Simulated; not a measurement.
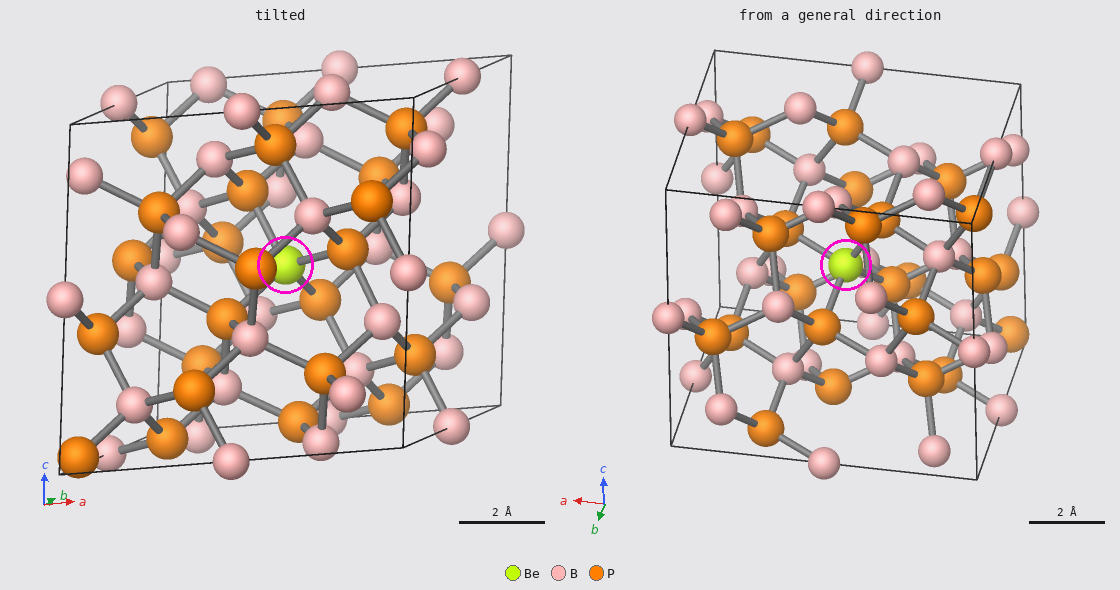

Drawn in the ball-and-stick manner and seen slightly off an axis and from a general direction. The lines enclose the supercell; boundary atoms appear with their images. The host is BP, in a cell of 48 sites, and the cell carries a charge of -1. A ring marks the defect's site.

**How does this supercell depart from the perfect host?**

Beryllium on a boron site (a substitutional impurity). It is bonded to four P in a tetrahedral arrangement at about 2.0 Å.

The atoms were relaxed in the host's cell with DFT PBE, scalar-relativistic, plane waves, PAW.

Time and hardware: a run of the PBE relaxation behind this (48 atoms in its input) took 35 s (wall time) on 4 threads of Arm Neoverse V1, with a peak memory of 1.1 GiB. The machine was shared, and the program was a development build.
